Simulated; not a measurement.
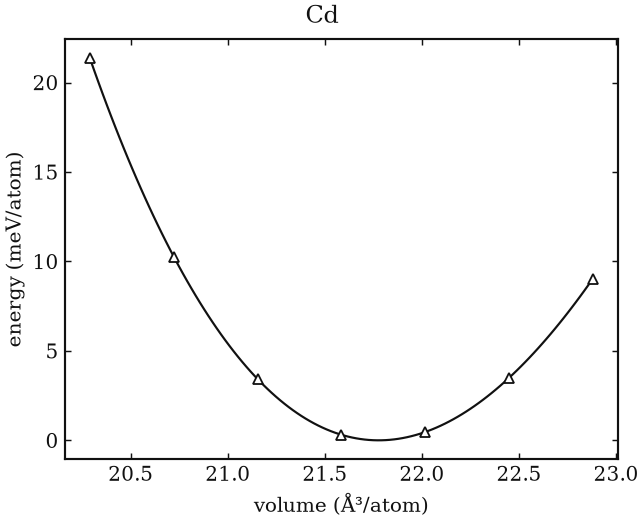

The plot gives the computed energy against volume for Cd, space group P6_3/mmc (No. 194).

Starting cell:
```
CELL_PARAMETERS angstrom
2.97887 0.00000 0.00000
-1.48944 2.57978 0.00000
0.00000 0.00000 5.61765
ATOMIC_POSITIONS crystal
Cd 0.66667 0.33333 0.75000
Cd 0.33333 0.66667 0.25000
```

Computed with an electronic-structure code: plane-wave DFT, no spin polarisation; energies at scaled volumes of the given cell, shape and fractions fixed, counted from the fit's minimum, third-order Birch-Murnaghan fit. Level: r2SCAN.

k mesh 10×10×5; occupations Fermi–Dirac; smearing width 0.05 eV; potentials built-in PAW; wave cutoff 500 eV; density cutoff 2000 eV.

This calculation gives: equilibrium volume 21.78 Å³/atom and bulk modulus 57.7 GPa.

Now the level changes from r2SCAN to PBE. The second calculation uses wave cutoff 420.0 eV. Predict the effect.

The equilibrium volume rises from 21.78 to 22.76 Å³/atom (+4.5 %) and the bulk modulus falls from 57.7 to 46.4 GPa (−20 %).

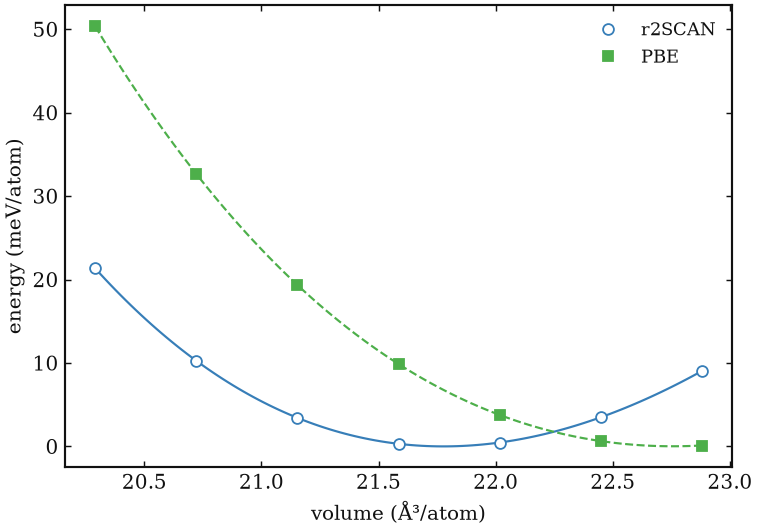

The two results together.

For both, limits of the calculation: the atomic fractions, and in a volume scan the shape, are frozen while scaling, which makes layered, chain and framework solids too stiff.

V0 and the bulk modulus come from third-order Birch–Murnaghan fits.

Wall-clock times with 2 atoms in the input: PBE single point (7 runs), 0.68 to 0.88 s each; r2SCAN single point (7 runs), 1.6 to 2.3 s each; PBE equation of state, 5.4 s; r2SCAN equation of state, 13 s. They ran on 2 threads of Intel Xeon Platinum 8488C (Sapphire Rapids). This isn't a like-for-like benchmark. The hosts were shared with other jobs. The program was a development build.
